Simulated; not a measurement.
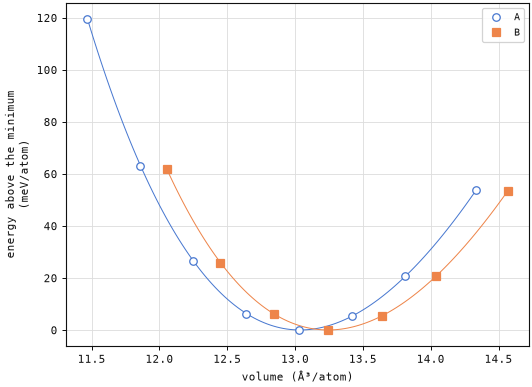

The figure compares two calculations of the energy above the minimum against volume, each curve from its own zero. The first is for ZrCu₅, space group F-43m (No. 216).

The cell holds 6 atoms.

Calculation: third-order Birch-Murnaghan fit to density functional energies at scaled volumes of the given relaxed cell, shape and atoms relaxed at each volume (as far as symmetry leaves them free); energies count from the fitted minimum; plane waves with PAW datasets, Γ-centred k mesh. Level: PBEsol, no spin polarisation.

wave cutoff 420 eV; k mesh 10×10×10; occupations Gaussian; smearing width 0.1 eV.

In the second, the level changes from PBEsol to r2SCAN. The second calculation uses wave cutoff 500.0 eV.

**Which of A and B is the second calculation, and what did the change do?**

B. The equilibrium volume rises from 13.04 to 13.24 Å³/atom (+1.5 %) and the bulk modulus falls from 159 to 155 GPa (−2.5 %).

For both, limits of the calculation: no spin polarisation, a magnetic state may lie lower.

V0 and the bulk modulus come from third-order Birch–Murnaghan fits.

Time and hardware: 15 of the runs behind this (inputs of 6 atoms) needed 12 s to 4.8 min of wall time each (median 1.7 min), on one thread of various AMD EPYC, Arm Neoverse and Intel Xeon processors. The hosts were shared, so the times are rough. The program was a development build.
